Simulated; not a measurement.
**Ta$_{26}$N$_{27}$: geometry relaxation (part 1 of 3)**

The run: geometry relaxation of Ta$_{26}$N$_{27}$ (defect cell, 53 atoms in the cell). Method and program: DFT PBE, scalar-relativistic, plane waves, PAW, spin-polarised.

The structure derives from an entry of the Crystallography Open Database.

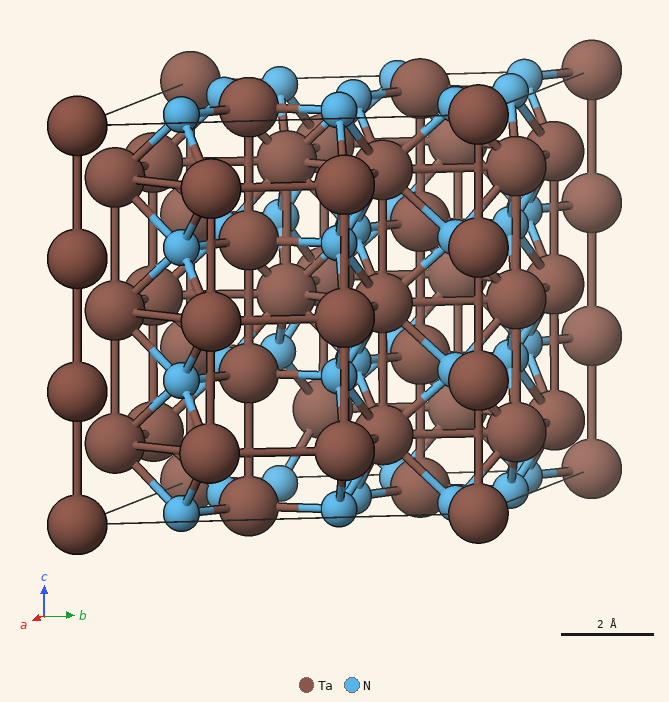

Fig. 1: The structure as given in the input (ball-and-stick view of the cell of the calculation, seen slightly off an axis). An atom can appear more than once, as a periodic image.

Summary

```tsv
quantity	value
outcome	converged
electrons treated	473
free energy	−268666.5052 eV
Fermi energy	18.494 eV
net moment of the cell	0.00 μB
integrated absolute moment	0.00 μB
final volume	612.57 Å³
largest force (length of the vector) at the end	0.015 eV/Å
hardware	8 threads of Intel Xeon (Sapphire Rapids), 32 GiB of memory available, shared host
wall time	2.8 min (CPU time 21 min)
peak memory	7.1 GiB
```

Remarks

Warnings of the run: starting moments were lost or changed. Spin–orbit coupling is left out, which matters for Ta.

Input file
```yaml
crystal:
  lattice:
    - [7.794, 4.499868, 0.0]
    - [-7.794, 4.499868, 0.0]
    - [0.0, 0.0, 8.733]
  atoms:
    - { symbol: Ta, position: [0.3348129604, 0.333848771, 0.4969771909] }
    - { symbol: Ta, position: [0.3330773305, 0.3339559569, 0.828916858] }
    - { symbol: Ta, position: [0.666667, 0.0, 0.166667] }
    - { symbol: Ta, position: [0.666667, 0.0, 0.5] }
    - { symbol: Ta, position: [0.666667, 0.0, 0.833333] }
    - { symbol: Ta, position: [0.0, 0.666667, 0.166667] }
    - { symbol: Ta, position: [0.0, 0.666667, 0.5] }
    - { symbol: Ta, position: [0.0, 0.666667, 0.833333] }
    - { symbol: Ta, position: [0.3380616597, 1.003064869, 0.1596396334] }
    - { symbol: Ta, position: [0.333333, 1.0, 0.5] }
    - { symbol: Ta, position: [0.333333, 1.0, 0.833333] }
    - { symbol: Ta, position: [0.6685717732, 0.6687492515, 0.1693606275] }
    - { symbol: Ta, position: [0.666667, 0.666667, 0.5] }
    - { symbol: Ta, position: [0.666667, 0.666667, 0.833333] }
    - { symbol: Ta, position: [-0.0017581669, 0.3292910289, 0.1691725304] }
    - { symbol: Ta, position: [0.0, 0.333333, 0.5] }
    - { symbol: Ta, position: [0.0, 0.333333, 0.833333] }
    - { symbol: Ta, position: [0.0, 0.0, 0.0] }
    - { symbol: Ta, position: [0.0, 0.0, 0.333333] }
    - { symbol: Ta, position: [0.0, 0.0, 0.666667] }
    - { symbol: Ta, position: [0.333333, 0.666667, 0.0] }
    - { symbol: Ta, position: [0.333333, 0.666667, 0.333333] }
    - { symbol: Ta, position: [0.333333, 0.666667, 0.666667] }
    - { symbol: Ta, position: [0.666667, 0.333333, 0.0] }
    - { symbol: Ta, position: [0.666667, 0.333333, 0.333333] }
    - { symbol: Ta, position: [0.666667, 0.333333, 0.666667] }
    - { symbol: "N", position: [0.13095, 0.86905, 0.0] }
    - { symbol: "N", position: [0.13095, 0.86905, 0.333333] }
    - { symbol: "N", position: [0.13095, 0.86905, 0.666667] }
    - { symbol: "N", position: [0.4669007231, 0.5378448436, -0.0038362702], spin: 0.5 }
    - { symbol: "N", position: [0.4664826017, 0.5368096177, 0.335438007], spin: 0.5 }
    - { symbol: "N", position: [0.464283, 0.535717, 0.666667] }
    - { symbol: "N", position: [0.797617, 0.202383, 0.0] }
    - { symbol: "N", position: [0.797617, 0.202383, 0.333333] }
    - { symbol: "N", position: [0.797617, 0.202383, 0.666667] }
    - { symbol: "N", position: [0.4051155693, 0.1986710075, 0.0047563855], spin: 0.5 }
    - { symbol: "N", position: [0.4029643587, 0.2024890664, 0.3290985781], spin: 0.5 }
    - { symbol: "N", position: [0.404767, 0.202383, 0.666667] }
    - { symbol: "N", position: [0.7381, 0.86905, 0.0] }
    - { symbol: "N", position: [0.7381, 0.86905, 0.333333] }
    - { symbol: "N", position: [0.7381, 0.86905, 0.666667] }
    - { symbol: "N", position: [0.071433, 0.535717, 0.0] }
    - { symbol: "N", position: [0.071433, 0.535717, 0.333333] }
    - { symbol: "N", position: [0.071433, 0.535717, 0.666667] }
    - { symbol: "N", position: [0.1242468292, 0.2572014739, -0.0016005636], spin: 0.5 }
    - { symbol: "N", position: [0.1323143782, 0.2544807909, 0.3303468383], spin: 0.5 }
    - { symbol: "N", position: [0.13095, 0.2619, 0.666667] }
    - { symbol: "N", position: [0.464283, 0.928567, 0.0] }
    - { symbol: "N", position: [0.464283, 0.928567, 0.333333] }
    - { symbol: "N", position: [0.464283, 0.928567, 0.666667] }
    - { symbol: "N", position: [0.797617, 0.595233, 0.0] }
    - { symbol: "N", position: [0.797617, 0.595233, 0.333333] }
    - { symbol: "N", position: [0.797617, 0.595233, 0.666667] }
magnetization:
  spin_polarized: true
basis:
  ecutwfc: 420
  fft_grid_basis: typed
kpoints:
  mp_grid: { grid: [3, 3, 2] }
hamiltonian:
  xc: pbe
  pseudopotentials: { kind: paw }
scf:
  occupations: { method: gaussian, width: 0.05 }
output:
  forces: true
  stress: false
  eigenvalues: false
  bader: false
  write_density: false
  volumetric_format: npy
  populations: true
relax:
  adjacent_minimum: "off"
  max_steps: 30
  f_tol: 0.05
```

Launched with:
```bash
dft run input.yaml --threads 8 --pin off --max-ram 16384MiB --backend cpu --events-out ev --progress --plain --runs-dir out
```

What the program printed
```
settings of this run that can trade accuracy for cost: output.eigenvalues: false. Do not mix this run's numbers with those of runs without the same settings; the input reference describes each key
Engine: dft, x86_64-unknown-linux-gnu
Pseudopotentials: kind: paw
Pseudopotential: Ta, paw, valence charge 13, recommended cutoff 420 eV (normal), Ta.paw
Pseudopotential: N, paw, valence charge 5, recommended cutoff 420 eV (normal), N.paw
Functional definition: PBE
  parameter kappa = 0.804
  parameter beta = 0.06672455060314922
  exchange = pbe_x(kappa = kappa, mu = beta*pi^2/3)
  correlation = pbe_c(beta = beta)
Crystal: 53 atoms, lattice volume = 612.567 Å³
Basis set: ecut = 420 eV, 11897 PW (Γ), exchange–correlation on 128×128×120 points (8 copies of the dense FFT grid, shifted against one another)
Bands: 291, of which v1, the nominal top of the filled ones, is band 237 counted from 1 (236 counted from 0)
Symmetry: 1 space group operations
Space group: P1 (ITA 1), of the structure as read, at distance tolerance 8.5e-5 Å
Magnetic group: BNS 1.1 (UNI 1), of the structure as read, at distance tolerance 8.5e-5 Å
k-points: 10 of 18 (time reversal used)
Non-local potential: Ta, projectors of the file, l = 0: 3, l = 1: 2, l = 2: 2, l = 3: 1
Non-local potential: N, projectors of the file, l = 0: 2, l = 1: 2, l = 2: 1
PAW form: soft (Blöchl's): semilocal exchange-correlation on the pseudo side does not see the compensation charge
PAW one-centre angular grid: Ta, 590 points (default); XC on 64 Gauss nodes
PAW one-centre angular grid: N, 110 points (default); XC on 64 Gauss nodes
Initial density: superposition of atomic densities (chi_scale 0.1, normalization cell, long waves kept (reshape's long-wave potential 0.19 eV rms))
Starting moments: Σ|m| = 3 μB on 6 of 53 sites
Initial wavefunctions: pseudopotential atomic-orbital guess
Functional: x = pbe(κ = 0.804, μ = 0.2195149727645171), c = pbe(β = 0.06672455060314922)
SCF iter   1: F=—  HF=-268654.170864 eV  |F-HF|=—  |Δ(HF+E_count)|=         —  Δρ=3.73e-2 (↑3.73e-2 ↓3.51e-2)  dr2=5.33e1  dr2_m=3.85e-1  M=0.420 μB ∫|m|=1.126 μB  β_m=0.30  ethr=3.10e-3  ⟨swp⟩=6.7  Hψ=21606  notcnv=0  defer=403
Mixer restart at iter 1: flushing history
preconditioner: auto → Kerker (q_TF=auto, 2.613 Å⁻¹)  [metal: Δε(μ)=0.022 eV  Ē_g=9.686 eV  σ=0.050 eV  W_gap=0.24  n_scr=198 (ndim 8)  ℏωp=24.4 eV  f_vac=0.001  D(μ)=9.39/eV (n_scr^D=58)]
spin=Collinear: Kerker preconditioning applied to the charge; magnetization (m = ρ↑ − ρ↓) channel mixes plain (no charge-response kernel on spin).
SCF iter   2: F=—  HF=-268653.950168 eV  |F-HF|=—  |Δ(HF+E_count)|=   2.21e-1  Δρ=2.30e-2 (↑2.30e-2 ↓2.30e-2)  dr2=1.89e1  dr2_m=2.65e-1  M=0.148 μB ∫|m|=0.883 μB  β_m=0.50  ethr=3.10e-3  ⟨swp⟩=2.0  Hψ=8906  notcnv=0  defer=954
SCF iter   3: F=—  HF=-268663.667822 eV  |F-HF|=—  |Δ(HF+E_count)|=    9.72e0  Δρ=1.06e-2 (↑8.61e-3 ↓1.06e-2)  dr2=1.90e0  dr2_m=5.02e-2  M=0.054 μB ∫|m|=0.359 μB  β_m=0.72  ethr=3.10e-3  ⟨swp⟩=2.3  Hψ=8032  notcnv=0  defer=958
SCF iter   4: F=—  HF=-268665.406029 eV  |F-HF|=—  |Δ(HF+E_count)|=    1.74e0  Δρ=2.61e-3 (↑2.61e-3 ↓2.27e-3)  dr2=1.39e-1  dr2_m=9.87e-4  M=0.020 μB ∫|m|=0.089 μB  β_m=0.86  ethr=4.01e-4  ⟨swp⟩=2.9  Hψ=9135  notcnv=0  defer=955
SCF iter   5: F=—  HF=-268665.517195 eV  |F-HF|=—  |Δ(HF+E_count)|=         —  Δρ=9.27e-4 (↑8.21e-4 ↓9.27e-4)  dr2=4.77e-2  dr2_m=1.17e-4  M=0.003 μB ∫|m|=0.031 μB  β_m=0.86  ethr=2.95e-5  ⟨swp⟩=2.0  Hψ=8409  notcnv=0  defer=955
Mixer restart at iter 5: flushing history
SCF iter   6: F=—  HF=-268665.514727 eV  |F-HF|=—  |Δ(HF+E_count)|=   2.47e-3  Δρ=5.36e-4 (↑5.36e-4 ↓4.93e-4)  dr2=1.75e-2  dr2_m=2.29e-5  M=0.002 μB ∫|m|=0.014 μB  β_m=0.93  ethr=1.01e-5  ⟨swp⟩=2.0  Hψ=8205  notcnv=0  defer=955
SCF iter   7: F=—  HF=-268665.516068 eV  |F-HF|=—  |Δ(HF+E_count)|=   1.34e-3  Δρ=3.51e-4 (↑3.38e-4 ↓3.51e-4)  dr2=9.22e-3  dr2_m=3.08e-6  M=0.001 μB ∫|m|=0.005 μB  β_m=0.97  ethr=3.71e-6  ⟨swp⟩=2.0  Hψ=8235  notcnv=0  defer=955
SCF iter   8: F=—  HF=-268665.516628 eV  |F-HF|=—  |Δ(HF+E_count)|=   5.60e-4  Δρ=1.77e-4 (↑1.77e-4 ↓1.56e-4)  dr2=9.90e-4  dr2_m=2.11e-6  M=-0.000 μB ∫|m|=0.004 μB  β_m=0.94  ethr=1.95e-6  ⟨swp⟩=2.0  Hψ=8324  notcnv=0  defer=955
SCF iter   9: F=—  HF=-268665.516965 eV  |F-HF|=—  |Δ(HF+E_count)|=   3.37e-4  Δρ=6.92e-5 (↑6.63e-5 ↓6.92e-5)  dr2=2.15e-4  dr2_m=1.03e-6  M=-0.000 μB ∫|m|=0.003 μB  β_m=0.97  ethr=2.09e-7  ⟨swp⟩=2.0  Hψ=8456  notcnv=0  defer=955
SCF iter  10: F=-268665.516962 eV  HF=-268665.516972 eV  |F-HF|=1.01e-5  |Δ(HF+E_count)|=   6.77e-6  Δρ=1.88e-5 (↑1.79e-5 ↓1.88e-5)  dr2=1.96e-5  dr2_m=5.02e-9  M=-0.000 μB ∫|m|=0.000 μB  ethr=1.32e-8  ⟨swp⟩=2.1  Hψ=17724  notcnv=0
WARN: the starting moments were not kept: the SCF closed with an absolute magnetisation of 3.5e-4 μB, where they sum to 3 μB in size (6 sites). That is at most 0.1 of that sum. Measured as dr2_m measures the in/out step, that magnetisation stands 1.8e-9 eV from none, at or under the dr2_threshold of 6.3e-5 eV: it is no larger than a step whose dr2_m would equal this threshold. The system may hold no moment; this SCF shows only that its start led to no more than that. To try another start: raise the starting moments (crystal.atoms[].spin, magnetization.per_species, magnetization.initial_magnetization, or on a non-collinear deck that types none of these the spinor_matrix: blocks that start its atoms; where the total moment is fixed, keep their sum and leave initial_magnetization as it is; typed ones take the place of any that the run laid by itself, positive ones on a crystal's lanthanoids without a Hubbard term where scf.initial_density.shell_occupations: [] is typed) or, if the notice of its spin-set hold's release reads "site moments contracting" or "site moments show no strong build", lengthen the hold (scf.mixing.spin_hold: { on: { confirm: 4 } }). Each may lead to a state that holds a moment. A second SCF, from the converged charge density, with the starting moments and any scf.initial_density.shell_occupations laid on it anew, would have followed, and was not run: the deck does not ask for one (magnetization.retry_lost_moments is false, the default). To let it run, set magnetization.retry_lost_moments: true and run the deck again, where that key's refused combinations let it; where memory then withholds it, that run's warning says so.
SCF 1 converged in 10 iterations: F = -268665.516962 eV  dr2 = 1.96e-5
  greatest PAW one-centre occupation: 1.000 electrons in one spin orbital (limit 2), on the Ta atom at site 18 (counted from 0), in its partial waves of l = 0
relax step   1: F+E_penalty+E_count = -268665.51696162 eV  Δ(F+E_penalty+E_count) = +0.000e0 eV  max|allowed force component| = 3.655e0 eV/Å  Δτ_max = 0.0000 Å  (10 SCF iters, dr2 threshold 6.25e-5 eV, accepted)
Initial density: handed on by an earlier stage of this run
Starting moments: Σ|m| = 3 μB on 6 of 53 sites; this step starts from the density that it was given
Initial wavefunctions: those handed on with the density
iter 1 solved again at ethr=2.35e-4 eV; its pass at ethr=3.10e-3 eV (dr2=1.11e0 eV) is discarded
SCF iter   1: F=—  HF=-268665.858641 eV  |F-HF|=—  |Δ(HF+E_count)|=         —  Δρ=6.89e-3 (↑6.33e-3 ↓6.89e-3)  dr2=1.11e0  dr2_m=2.45e-2  M=-0.005 μB ∫|m|=0.097 μB  β_m=0.30  ethr=2.35e-4  ⟨swp⟩=1.6  Hψ=17425  notcnv=0  defer=972
preconditioner: auto → Kerker (q_TF=auto, 2.613 Å⁻¹)  [metal: Δε(μ)=0.065 eV  Ē_g=9.446 eV  σ=0.050 eV  W_gap=0.48  n_scr=198 (ndim 8)  ℏωp=24.4 eV  f_vac=0.005  D(μ)=8.30/eV (n_scr^D=28)]
spin=Collinear: Kerker preconditioning applied to the charge; magnetization (m = ρ↑ − ρ↓) channel mixes plain (no charge-response kernel on spin).
SCF iter   2: F=—  HF=-268666.104104 eV  |F-HF|=—  |Δ(HF+E_count)|=   2.45e-1  Δρ=4.64e-3 (↑4.23e-3 ↓4.64e-3)  dr2=5.36e-1  dr2_m=1.37e-2  M=-0.004 μB ∫|m|=0.073 μB  β_m=0.58  ethr=2.35e-4  ⟨swp⟩=1.7  Hψ=5920  notcnv=0  defer=972
SCF iter   3: F=—  HF=-268666.223221 eV  |F-HF|=—  |Δ(HF+E_count)|=   1.19e-1  Δρ=9.40e-4 (↑9.25e-4 ↓9.40e-4)  dr2=4.10e-2  dr2_m=5.71e-4  M=-0.002 μB ∫|m|=0.016 μB  β_m=0.72  ethr=1.13e-4  ⟨swp⟩=2.0  Hψ=8224  notcnv=0  defer=972
SCF iter   4: F=—  HF=-268666.214809 eV  |F-HF|=—  |Δ(HF+E_count)|=   8.41e-3  Δρ=2.85e-4 (↑2.83e-4 ↓2.85e-4)  dr2=3.41e-3  dr2_m=9.72e-6  M=-0.001 μB ∫|m|=0.003 μB  β_m=0.77  ethr=8.67e-6  ⟨swp⟩=2.0  Hψ=8279  notcnv=0  defer=972
SCF iter   5: F=—  HF=-268666.214807 eV  |F-HF|=—  |Δ(HF+E_count)|=   2.12e-6  Δρ=1.19e-4 (↑1.15e-4 ↓1.19e-4)  dr2=4.63e-4  dr2_m=8.28e-6  M=-0.000 μB ∫|m|=0.002 μB  β_m=0.87  ethr=7.20e-7  ⟨swp⟩=2.0  Hψ=8097  notcnv=0  defer=972
SCF iter   6: F=-268666.214794 eV  HF=-268666.214832 eV  |F-HF|=3.86e-5  |Δ(HF+E_count)|=   2.60e-5  Δρ=4.12e-5 (↑4.12e-5 ↓4.03e-5)  dr2=5.33e-5  dr2_m=1.26e-7  M=-0.000 μB ∫|m|=0.000 μB  ethr=2.11e-8  ⟨swp⟩=3.0  Hψ=20497  notcnv=0
the starting moments were not kept: the SCF closed with an absolute magnetisation of 3.7e-4 μB, where they sum to 3 μB in size (6 sites). That is at most 0.1 of that sum. Measured as dr2_m measures the in/out step, that magnetisation stands 7.3e-9 eV from none, at or under the dr2_threshold of 1.0e-4 eV: it is no larger than a step whose dr2_m would equal this threshold.
SCF 2 converged in 6 iterations: F = -268666.214794 eV  dr2 = 5.33e-5
  greatest PAW one-centre occupation: 1.000 electrons in one spin orbital (limit 2), on the Ta atom at site 21 (counted from 0), in its partial waves of l = 0
relax step   2: F+E_penalty+E_count = -268666.21479388 eV  Δ(F+E_penalty+E_count) = -6.978e-1 eV  max|allowed force component| = 8.580e-1 eV/Å  Δτ_max = 0.1797 Å  (6 SCF iters, dr2 threshold 1.00e-4 eV, accepted)
SCF iter   1: F=—  HF=-268666.500851 eV  |F-HF|=—  |Δ(HF+E_count)|=         —  Δρ=2.68e-3 (↑2.59e-3 ↓2.68e-3)  dr2=2.66e-1  dr2_m=3.16e-3  M=0.007 μB ∫|m|=0.039 μB  β_m=0.30  ethr=4.64e-4  ⟨swp⟩=4.3  Hψ=10582  notcnv=0  defer=952
preconditioner: auto → Kerker (q_TF=auto, 2.613 Å⁻¹)  [metal: Δε(μ)=0.023 eV  Ē_g=9.467 eV  σ=0.050 eV  W_gap=0.25  n_scr=198 (ndim 8)  ℏωp=24.4 eV  f_vac=0.004  D(μ)=15.17/eV (n_scr^D=82)]
spin=Collinear: Kerker preconditioning applied to the charge; magnetization (m = ρ↑ − ρ↓) channel mixes plain (no charge-response kernel on spin).
SCF iter   2: F=—  HF=-268666.506250 eV  |F-HF|=—  |Δ(HF+E_count)|=   5.40e-3  Δρ=1.89e-3 (↑1.81e-3 ↓1.89e-3)  dr2=1.32e-1  dr2_m=1.76e-3  M=0.006 μB ∫|m|=0.030 μB  β_m=0.63  ethr=5.63e-5  ⟨swp⟩=1.0  Hψ=6700  notcnv=0  defer=952
SCF iter   3: F=—  HF=-268666.503262 eV  |F-HF|=—  |Δ(HF+E_count)|=   2.99e-3  Δρ=3.19e-4 (↑3.19e-4 ↓3.12e-4)  dr2=5.27e-3  dr2_m=3.89e-5  M=0.003 μB ∫|m|=0.007 μB  β_m=0.72  ethr=2.79e-5  ⟨swp⟩=2.0  Hψ=7610  notcnv=0  defer=952
SCF iter   4: F=—  HF=-268666.502326 eV  |F-HF|=—  |Δ(HF+E_count)|=   9.35e-4  Δρ=1.08e-4 (↑1.06e-4 ↓1.08e-4)  dr2=6.59e-4  dr2_m=1.04e-6  M=0.002 μB ∫|m|=0.002 μB  β_m=0.82  ethr=1.11e-6  ⟨swp⟩=2.0  Hψ=8476  notcnv=0  defer=952
SCF iter   5: F=—  HF=-268666.502243 eV  |F-HF|=—  |Δ(HF+E_count)|=   8.39e-5  Δρ=5.34e-5 (↑5.32e-5 ↓5.34e-5)  dr2=1.32e-4  dr2_m=6.73e-7  M=0.001 μB ∫|m|=0.002 μB  β_m=0.88  ethr=1.39e-7  ⟨swp⟩=2.0  Hψ=7993  notcnv=0  defer=952
SCF iter   6: F=-268666.502230 eV  HF=-268666.502237 eV  |F-HF|=7.16e-6  |Δ(HF+E_count)|=   5.84e-6  Δρ=2.24e-5 (↑2.24e-5 ↓2.23e-5)  dr2=2.53e-5  dr2_m=1.97e-8  M=0.001 μB ∫|m|=0.001 μB  ethr=9.73e-9  ⟨swp⟩=2.4  Hψ=18553  notcnv=0
the starting moments were not kept: the SCF closed with an absolute magnetisation of 6.5e-4 μB, where they sum to 3 μB in size (6 sites). That is at most 0.1 of that sum. Measured as dr2_m measures the in/out step, that magnetisation stands 7.8e-9 eV from none, at or under the dr2_threshold of 4.6e-5 eV: it is no larger than a step whose dr2_m would equal this threshold.
SCF 3 converged in 6 iterations: F = -268666.502230 eV  dr2 = 2.53e-5
relax step   3: F+E_penalty+E_count = -268666.50222959 eV  Δ(F+E_penalty+E_count) = -2.874e-1 eV  max|allowed force component| = 1.303e-1 eV/Å  Δτ_max = 0.0549 Å  (6 SCF iters, dr2 threshold 4.60e-5 eV, accepted)
```
